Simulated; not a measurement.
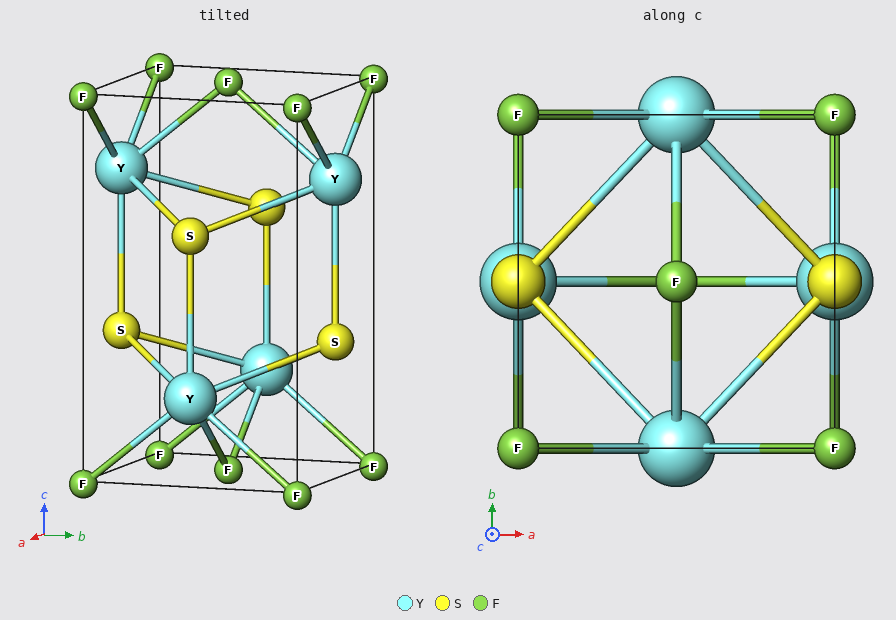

This ball-and-stick model is shown slightly off an axis and along the c axis. The conventional unit cell is outlined; an atom on or near a face, edge or corner is repeated at each equivalent position.

YSF, space group Pmmn (No. 59), a = 3.777 Å, b = 3.981 Å, c = 6.820 Å, α = 90.00°, β = 90.00°, γ = 90.00°. Starting structure: a structure listed in the Materials Project. The cell was then strained or its atoms displaced on purpose. The program was used for an electronic-structure calculation on it.

This one geometry was computed with an electronic-structure code (DFT, plane waves, PAW) at three levels of theory: HSE06, r2SCAN and PBE. It was relaxed with r2SCAN and then strained.

Which level gives the highest pressure at this volume, and what does that say about its equilibrium volume?

Answer. Highest: PBE (-3.5 GPa), which points to the largest equilibrium volume. Lowest, with the smallest volume: HSE06 (-5.4 GPa) and r2SCAN (-5.2 GPa). Levels within 0.5 GPa of each other can't be told apart.

How does the band gap change with the level of theory?

Answer. PBE: a gap of 1.34 eV, direct; r2SCAN: a gap of 1.76 eV, direct; HSE06: a gap of 2.28 eV, direct.

Collect the results in a table.

Answer.
| level | cutoff (eV) | k-mesh of the run's cell | gap (eV) | pressure (GPa) |
| --- | --- | --- | --- | --- |
| HSE06 | 420 | 4×4×2 | 2.28 | -5.4 |
| r2SCAN | 500 | 8×8×4 | 1.76 | -5.2 |
| PBE | 420 | 8×8×4 | 1.34 | -3.5 |

Gaps are taken on the k-mesh or band path of each run.

Wall times with 6 atoms in the input: PBE single point, 3.9 s; r2SCAN single point, 7.8 s; HSE06 single point, 32 s. They ran on 4 threads of Arm Neoverse V2. Launch command: `dft run input.yaml --threads 4 --pin off --max-ram 4608MiB --backend cpu --events-out ev --progress --plain --runs-dir out`. Each time covers all that its run computed. The hosts were shared, so the times are rough. The program was a development build.
